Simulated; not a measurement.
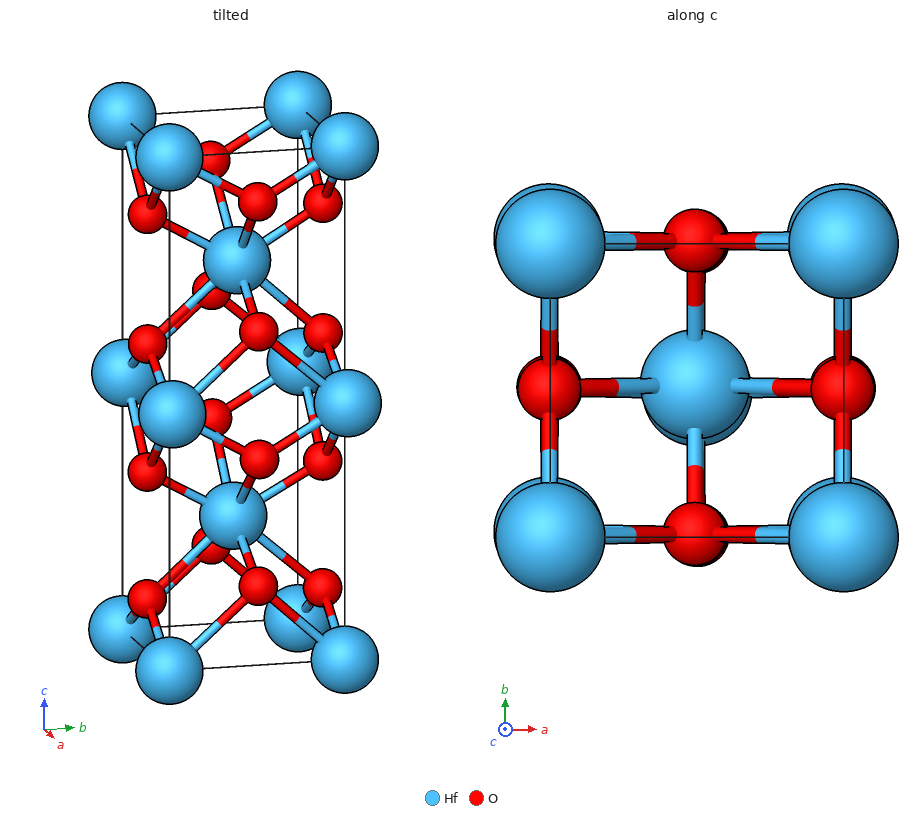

Ball-and-stick representation of a periodic structure, projected slightly off an axis and along the c axis. The wireframe shows the unit cell.

Sticks mark Hf–O up to 2.58 Å (cut-off distances).

> What is the formula unit?

HfO₂. The cell holds 4 Hf, 8 O, counting shared atoms by their share.

> Describe the coordination of Hf.

Eight O in a distorted cubic arrangement. Some metal-metal contacts may not be counted.

> How do the bonded atoms link up through the crystal?

The bonds build a three-dimensional framework.

The model was built from a structure listed in the Materials Project. The cell was then strained or its atoms displaced on purpose. It was set up as input for a calculation with the program.

Timing: the r2SCAN single point behind this was stopped at its time limit after 1.9 min of wall time on 2 threads of Intel Xeon at 2.5 GHz (Skylake/Cascade Lake). Shared host; development build.
